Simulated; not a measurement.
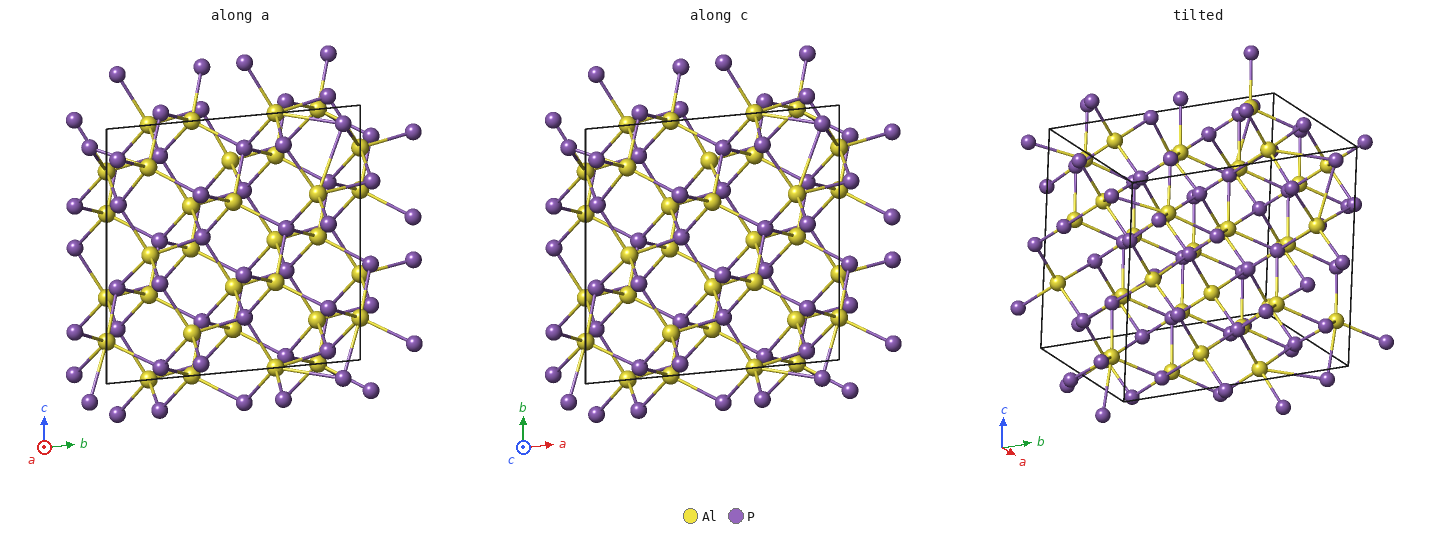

The figure gives a ball-and-stick picture of the atoms, viewed along the a axis, along the c axis and slightly off an axis. Lines trace the edges of the simulation cell. Some atoms of the next cells are drawn as well. Cell: a = 10.058 Å, b = 10.058 Å, c = 10.058 Å, α = 84.05°, β = 84.05°, γ = 84.05°.

The solid is Al₂₄P₂₅. Symmetry: R3 (No. 146), rhombohedral (trigonal R) lattice. The cell comprises 1 formula unit: 24 Al, 25 P. Taking every contact within bonding distance, one finds Al 4 to 5 (mean 4.2) and P 4 to 6 (mean 4.1).

Provenance: a structure listed in the Materials Project, repeated into a supercell with a point defect put in. The atoms were relaxed in a fixed cell with the program, DFT PBE, scalar-relativistic, plane waves, PAW.

Cost: a run of the PBE relaxation behind this (49 atoms in its input) needed 2.9 min of wall time on 4 threads of Arm Neoverse V2, with a peak memory of 2.9 GiB. The host was shared with other jobs. The program was a development build.
